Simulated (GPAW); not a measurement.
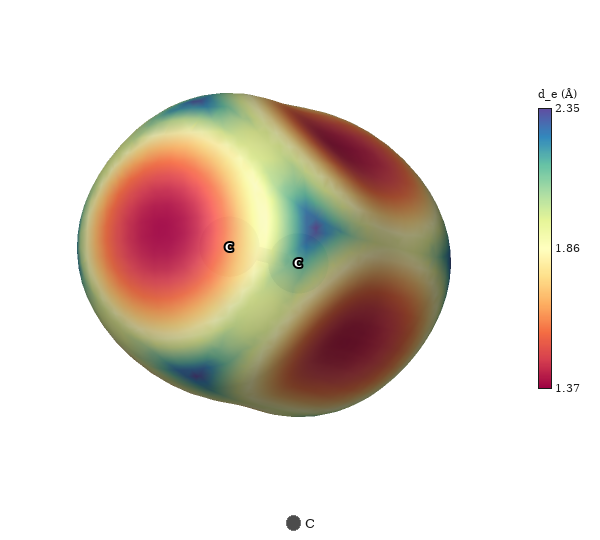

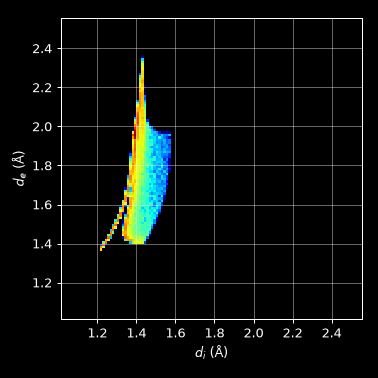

Hirshfeld surface computed for one C₂ unit (covalently bonded non-metal atoms) in YbC₂ (I4/mmm), coloured by d_e. The second picture is its fingerprint plot, coloured by area on a logarithmic scale (blue little, red much).

The surface is where the fragment's share of the procrystal density (the sum of the densities of spherically averaged neutral Hartree-Fock atoms) equals one half. d_i and d_e are the distances from the surface to the nearest nucleus inside and outside. From Rb on the atoms have core potentials, so only their outer electrons count.

Origin of the cell: a cell listed in the Materials Project, as set up for an electronic-structure calculation.

```
CELL_PARAMETERS angstrom
3.81585 0.00000 0.00000
0.00000 3.81585 0.00000
0.00000 0.00000 6.42758
ATOMIC_POSITIONS crystal
Yb 0.00000 0.00000 0.00000
C 0.00000 0.00000 0.40192
C 0.50000 0.50000 0.09808
Yb 0.50000 0.50000 0.50000
C 0.50000 0.50000 0.90192
C 0.00000 0.00000 0.59808
```

Question: What is the shortest distance from the fragment to an atom outside it?

Answer: C–Yb, 2.58 Å.

Question: How is the surface shared among contacts (nearest atom inside ··· nearest atom outside)?

Answer: C···Yb 92 %, C···C 8.4 %. The surface faces 6 neighbours with more than 2 % of its area each: 6 Yb.

Question: Give the size and shape of the surface.

Answer: It encloses about 18.7 Å³, has an area of about 35 Å² and a globularity of 0.97 (1 for a sphere).

Question: Where does the fingerprint reach closest to the origin?

Answer: The smallest d_i + d_e is about 2.6 Å, which belongs to the shortest contact, C···Yb at 2.58 Å; d_e runs from 1.37 to 2.35 Å.

Timing: the PBE single point behind this (3 atoms in its input) took 10 min on one thread of Arm Neoverse V1. The host was shared, so the time is rough.
